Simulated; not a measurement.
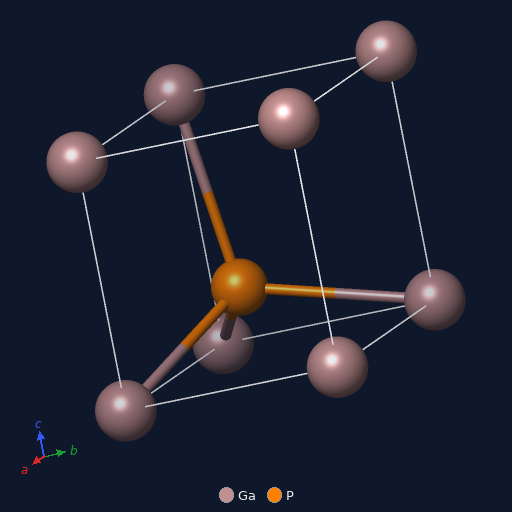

System: O on P in GaP. The picture shows the cell.

Structure:
```
CELL_PARAMETERS angstrom
0.00000 2.71920 2.71920
2.71920 0.00000 2.71920
2.71920 2.71920 0.00000
ATOMIC_POSITIONS crystal
Ga 0.00000 0.00000 0.00000
P 0.25000 0.25000 0.25000
```

Calculation: plane-wave DFT with PAW datasets, no spin-orbit coupling: charge states of a defect in a supercell, each relaxed, energies with the Fermi level at the host's valence band top, point-charge and alignment terms added, levels over that top; states with a carrier in a band of the host get no energy and no level, and a charge is named only where none of them lies lower; host gap over the whole zone. Level: PBEsol.

host atoms in supercell 32; wave cutoff 420 eV; k mesh 2×2×2; k shift (0.5, 0.5, 0.5) (mesh steps); xc grid 2; gaussian smearing 0.02 eV; start displacement 0 Å; electrons started on no chosen atoms; host gap 1.453 eV.

Predict the formation energy of each charge state against the Fermi level.

The stable charge changes at 0.67 eV (+1/0) above the valence band top. Of the charges run, the lowest is +1 at the valence band top, 0 at mid-gap and 0 at the conduction band bottom, 1.45 eV higher. With the Fermi level at mid-gap the formation energy is −0.5 eV against the elements' standard states.

| charge | formation energy with the Fermi level at the valence band top (eV) |
| --- | --- |
| +1 | −1.13 |
| 0 | −0.46 |

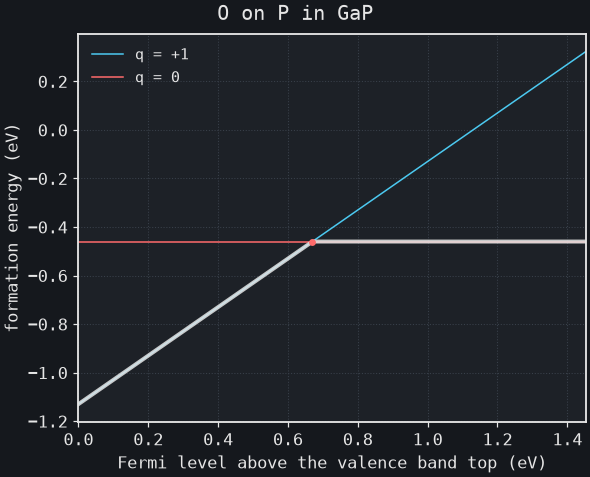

The thick line follows the lowest charge state; the axis spans the host's computed gap.

Note: fractional moment from partly filled bands; no random start, atoms held to the supercell's symmetry; potential alignment in doubt; small supercell.

Wall-clock times with 32 atoms in the input: PBEsol single point, 4.9 s; PBEsol relaxation (2 runs), 22 to 71 s each. They ran on 8 threads of Arm Neoverse V1. Launch command: `dft run input.yaml --threads 8 --pin off --max-ram 16384MiB --backend cpu --events-out ev --progress --plain --runs-dir out`. Each time covers all that its run computed. The machines were shared, and the program was a development build.
